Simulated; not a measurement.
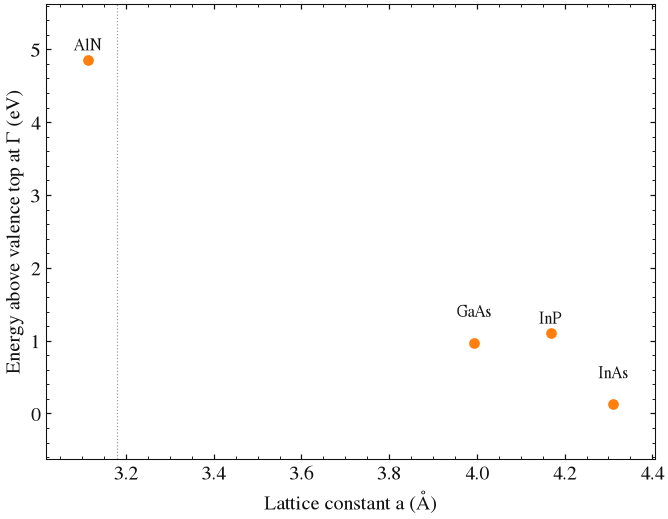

Lowest conduction level at Γ, counted from the valence-band top at Γ, for five wurtzite crystals against the lattice constant, each in its database cell. All by the program with r2SCAN, without spin-orbit coupling, no moments; potentials: built-in PAW.

| compound | a (Å) | k mesh | Γ (eV) |
| --- | --- | --- | --- |
| AlN | 3.113 | 10×10×6 | 4.86 |
| GaAs | 3.994 | 8×8×4 | 0.97 |
| InP | 4.168 | 7×7×4 | 1.11 |
| InAs | 4.311 | 7×7×4 | 0.13 |

GaN (a = 3.180 Å, dotted line) is left out. Estimate its value at Γ.

Answer. A straight line through the other values at Γ gives 4.54 eV. The run gives 2.38 eV at Γ, so the line misses by 2.15 eV: a straight line in the lattice constant doesn't capture this level.

Does the value at Γ follow the lattice constant?

Answer. Loosely: it tends to fall by about 2.9 eV per Å (correlation −0.89). More than one element changes from compound to compound, so size isn't the only cause. The lowest value is 0.13 eV (InAs) and the highest 4.86 eV (AlN).

The PAW data sets were made with another functional. LDA, GGA and most meta-GGA functionals understate gaps. Spin-orbit coupling is left out, which matters for In and As. The usual form of GaAs is zincblende. The usual form of InP is zincblende. The usual form of InAs is zincblende. The cells aren't all at rest for this functional, so they lie at different pressures.

Cost: 5 timed runs behind this (r2SCAN band structure; inputs of 4 atoms) took 8.9 to 40 s of wall time each (median 24 s), on 2 threads of various Arm Neoverse and Intel Xeon processors. Launch command of the longest: `dft run input.yaml --threads 2 --pin off --max-ram 5632MiB --backend cpu --events-out ev --progress --plain --runs-dir out`. The hosts were shared with other jobs. The program was a development build.
